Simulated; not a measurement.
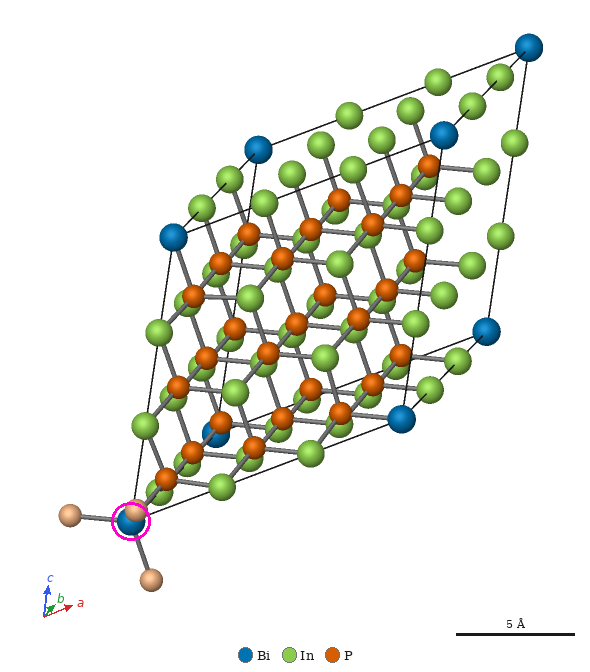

Ball-and-stick representation of a periodic structure, projected slightly off an axis. The edges of the simulation cell are marked. The neighbours of the ringed atom that lie outside the box are added in fainter colours.

Size of the cell: a = 12.433 Å, b = 12.433 Å, c = 12.433 Å, α = 60.00°, β = 60.00°, γ = 60.00°.

The composition is In₂₆BiP₂₇.

Q: To which lattice type does it belong?

A: Face-centred cubic.

Q: Describe the circled atom and its bonds.

A: It is the only bismuth atom in the cell, bonded to four P in a tetrahedral arrangement at about 2.7 Å.

Q: Describe the environment of the In atoms.

A: Four P in a tetrahedral arrangement at about 2.5 Å.

Q: In how many dimensions do the bonds extend?

A: The bonds build a three-dimensional framework.

The initial geometry was a structure as deposited in the Crystallography Open Database, repeated into a supercell with a point defect put in. The atoms were relaxed in a fixed cell with DFT, PBE, plane-wave PAW, scalar-relativistic.

At this level of theory the run's own cell isn't at rest (compressed, at 4 GPa), so its distances can differ from those at equilibrium, the more so the softer the solid.

Run time: the run behind this (54 atoms in its input) took 1.8 min (wall time) on 4 threads of Arm Neoverse V1, with a peak memory of 6.4 GiB. The command was `dft run input.yaml --threads 4 --pin off --max-ram 8192MiB --backend cpu --events-out ev --progress --plain --runs-dir out`. The host was shared with other jobs. The program was a development build.
